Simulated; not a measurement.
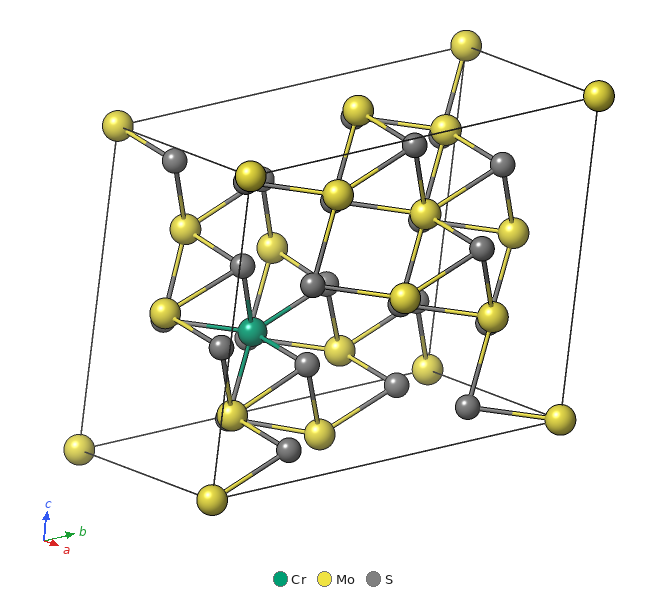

Ball-and-stick drawing of the structure, looking slightly off an axis. The wireframe shows the simulation cell.

- The stoichiometry is CrMo11S24.
- Space group R32 (No. 155), lattice rhombohedral (trigonal R).
- Counting shared atoms by their share gives 1 Cr, 11 Mo, 24 S, or 36 atoms.
- Each Cr has six S in a trigonal prismatic arrangement. Mo is coordinated by six S in a trigonal prismatic arrangement. Some metal-metal contacts may not be counted.
- The coordination, counted out to bonding distance, is S 3. Some metal-metal contacts may not be counted.
- The contacts within bonding distance build CrMo11S24 layers parallel to (111).

Its origin is a structure listed in the Materials Project, repeated into a supercell with a point defect put in. The atoms were relaxed in a fixed cell with the program, DFT PBE+D3(BJ), scalar-relativistic, plane waves, PAW.

The PBE+D3(BJ) relaxation behind this (36 atoms in its input) needed 32 s (wall time) on 4 threads of AMD EPYC 9R45 (Zen 5), with a peak memory of 2.7 GiB. The host was shared, and the program was a development build.
